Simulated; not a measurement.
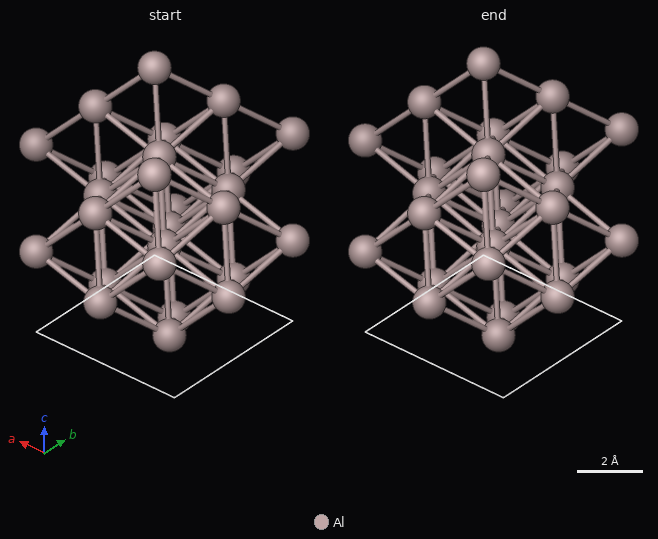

The structure of a slab of composition Al (cut from the Fm-3m phase) before (left) and after (right) a constrained relaxation, at one scale.

The picture is a ball-and-stick view of the cell of the calculation, outlined in the plane, without the vacuum (origin shifted), seen from a free direction.

Case: clean slab, lower half held. The slab is the (1 0 0) face of Al. 8 atoms are held fixed.

Method: DFT PBE+D3(BJ), scalar-relativistic, plane waves, PAW. (plane-wave cutoff 420 eV; k-point mesh 5 × 5 × 1; occupations gaussian; smearing width 0.1 eV; no spin polarisation; dipole correction; atoms relaxed in a fixed cell; force threshold 0.03 eV/Å; at most 70 steps)

Question: Summarise the run.

Answer: After 2 geometry steps the energy has fallen by 98.2 meV per cell of the calculation. The largest force component left free by the constraints goes from 0.28 to 0.0037 eV/Å. The largest moves, 0.16 Å, are those of Al atoms. The cell stays as it was. Some distances before and after: Al–Al 2.816 → 2.876 Å.

Timing: a run of the PBE+D3(BJ) relaxation behind this (16 atoms in its input) needed 17 s on 4 threads of Intel Xeon 6975P-C (Granite Rapids), with a peak memory of 1.1 GiB. The host was shared, so the time is rough. The program was a development build.
